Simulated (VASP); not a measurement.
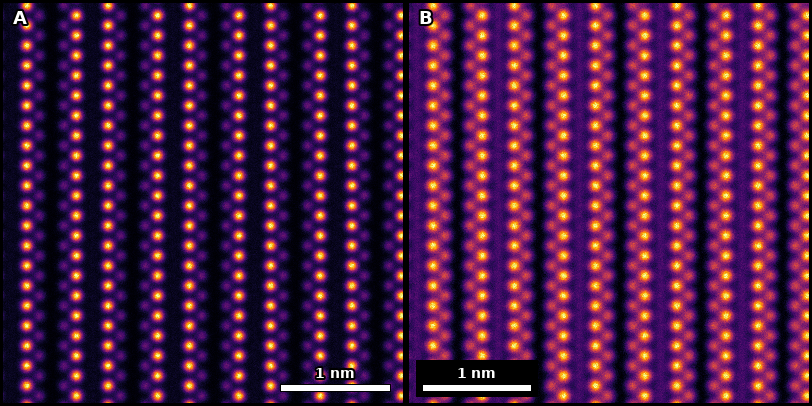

Two simulated images of the same area of PbBrF (P4/nmm, No. 129) along [210], with a probe of 0.83 Å. One is incoherent Z contrast (Z^1.6 per atom), the other the projected potential of neutral atoms blurred by the probe (iDPC-like, thin sample). Brightness is counted from the darkest point of the image. Shot noise was added. Atomic positions: an entry of the Crystallography Open Database, as set up for an electronic-structure calculation.

> Which panel is which, and how can one tell?

A is the Z-contrast image and B the potential image. The columns of 1 F per repeat reach about 4 % of the brightest peak (1 Pb) in A but about 21 % in B, mainly since the potential grows much more slowly with atomic number. The F columns show clearly in B alone.

The PBE single point behind this (6 atoms in its input) took 56 s of wall time on one MPI rank of Intel Xeon 6975P-C (Granite Rapids). Launch command: `mpirun -np 1 vasp_std > vasp.out`. The host was shared with other jobs, which can slow a run.
